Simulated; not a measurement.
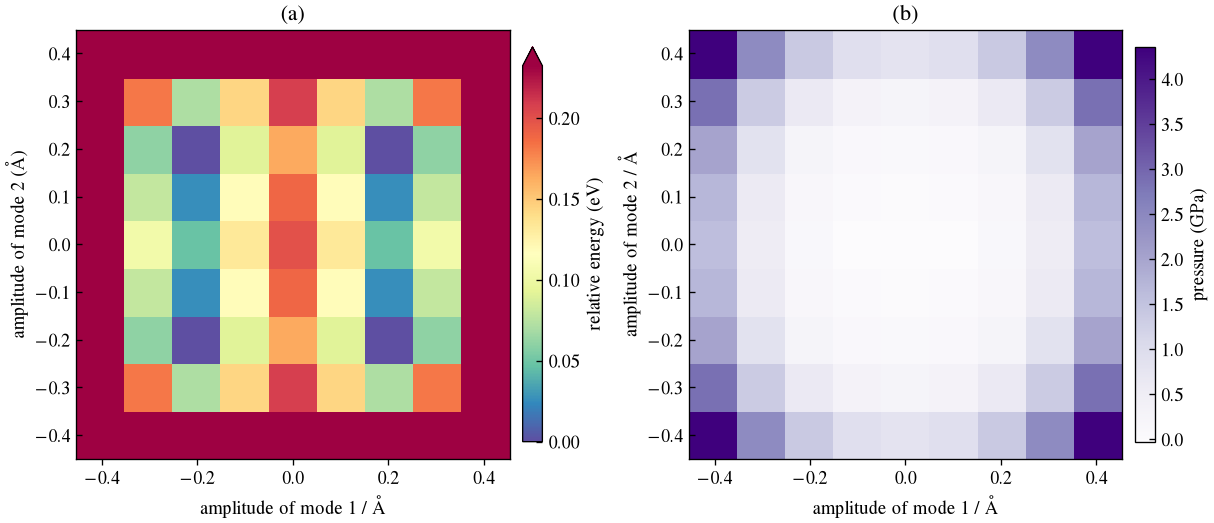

ZrS (Fm-3m, No. 225; 4 atoms in the cell). The energy is mapped over two normal modes frozen in (zone-centre modes of the 4-atom cell of this scan, which folds in the wave vector (0, 1/2, 1/2) of the primitive cell). Coordinates scanned: (1) amplitude of mode 1 (153i cm⁻¹), largest displacement; (2) amplitude of mode 2 (45i cm⁻¹), largest displacement. Nothing is relaxed (the cell and all other modes fixed). Grid: 9 × 9 points; 25 points were computed and 56 follow by symmetry. Points are written as (first, second). Energies are in eV per cell, from the lowest grid point. Computed with an electronic-structure code, DFT LDA, scalar-relativistic, plane waves, PAW. Settings: cutoff 420 eV, k-mesh 12×12×10 in the order of the run's cell vectors, gaussian smearing 0.15 eV, no spin polarisation.

Panel (a) is the energy and panel (b) the computed pressure on the same grid.

In the figure: one coloured cell a grid point, one colour for all values above the top of the scale.

### How does the pressure vary over the map, and what is it at the lowest grid point?

It runs from −0.03 GPa at (0.000 Å, 0.0 Å) to 4.36 GPa at (−0.404 Å, −0.4 Å). At the lowest grid point, (−0.202 Å, −0.2 Å), it is 0.28 GPa.

```
second ↓, first →  −0.404  −0.303  −0.202  −0.101  0.000  0.101  0.202  0.303  0.404
              0.4    4.36    2.45    1.39    0.93   0.80   0.93   1.39   2.45   4.36
              0.3    2.87    1.36    0.63    0.33   0.28   0.33   0.63   1.36   2.87
              0.2    2.02    0.85    0.28    0.12   0.11   0.12   0.28   0.85   2.02
              0.1    1.72    0.62    0.17    0.05   0.03   0.05   0.17   0.62   1.72
              0.0    1.58    0.56    0.14    0.00  −0.03   0.00   0.14   0.56   1.58
             −0.1    1.72    0.62    0.17    0.05   0.03   0.05   0.17   0.62   1.72
             −0.2    2.02    0.85    0.28    0.12   0.11   0.12   0.28   0.85   2.02
             −0.3    2.87    1.36    0.63    0.33   0.28   0.33   0.63   1.36   2.87
             −0.4    4.36    2.45    1.39    0.93   0.80   0.93   1.39   2.45   4.36
```

PAW datasets: the set soft_1.

The run behind this (4 atoms in its input) took 14 min on 2 threads of Arm Neoverse N1. Command: `dft run input.yaml --threads 2 --pin off --max-ram 4096MiB --backend cpu --events-out ev --progress --plain --runs-dir out`. The host was shared, and the program was a development build.
